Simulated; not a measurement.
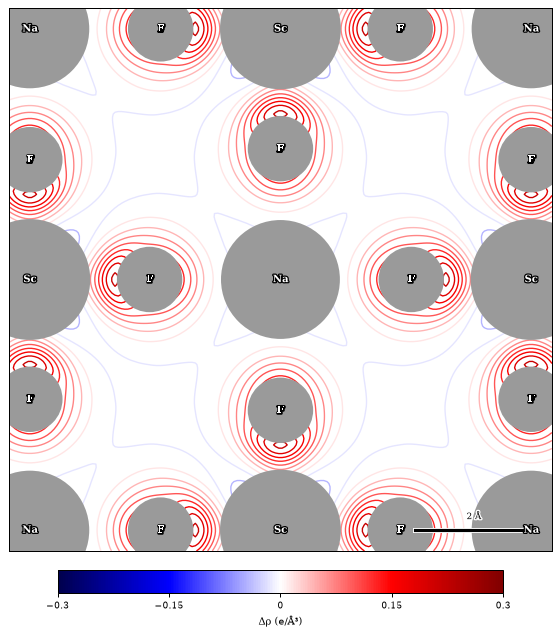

Figure. Na$_{3}$ScF$_{6}$. Bonding charge density, ρ(crystal) − Σ ρ(neutral atoms): a map on the (100) plane of the conventional cell, with grey discs over the atomic cores. Cores are masked to 1.0 Å (Na), 1.0 Å (Sc) and 0.6 Å (F).

Space group Fm-3m. The cell comes from a database of computed structures, not from a measurement.

Method: DFT PBE, scalar-relativistic, plane waves, PAW.

Core electrons are frozen (PAW), so the fields are smoothed inside the atomic spheres.

Q: Where does charge go when the atoms form this crystal?

A: F–Sc (2.01 Å): Δρ is +0.07 e/Å³ at the midpoint (inside or at the edge of a masked core, so read it with care). F–Na (2.20 Å): Δρ is +0.010 e/Å³ at the midpoint (close to a masked core, so read it with care). Over the whole cell, outside the masked cores, the largest gain lies at the edge of the masked core of F, and the largest loss lies at the edge of the masked core of Sc. The rearranged charge, half the integral of |Δρ|, is about 0.21 e an atom. Bader charges: Na +0.92, Sc +2.15 and F −0.82 e.

Run time: 58 s on 1 thread of Arm Neoverse V1 (shared host), peak memory 0.42 GiB.
